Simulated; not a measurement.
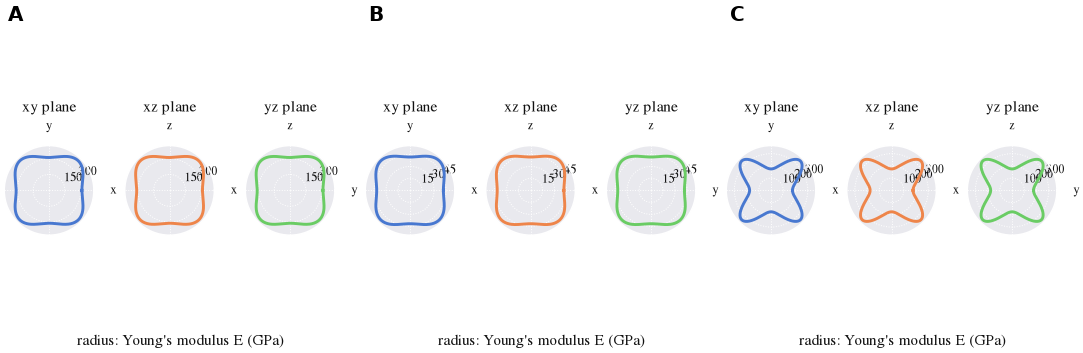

Each panel shows the Young's modulus as a function of direction in the xy, xz and yz planes for one of these solids: AlN, F-43m (No. 216), 10.4 Å³/atom; BP, F-43m (No. 216), 11.7 Å³/atom; LiCl, Fm-3m (No. 225), 16.9 Å³/atom.

Method: all-electron LAPW DFT, no spin polarisation; elastic constants in Voigt order on the axes of the given cell. Level: PBEsol.

> Match the panels to the solids.

A is BP (E along x, y, z: 310, 310, 310 GPa); B is LiCl (E along x, y, z: 41.7, 41.7, 41.7 GPa); C is AlN (E along x, y, z: 175, 175, 175 GPa).

Run times: 3 timed runs behind this (PBEsol elastic-constant) took 13 to 43 s of wall time each, on one thread of various Arm Neoverse and Intel Xeon processors. Shared hosts; development build.
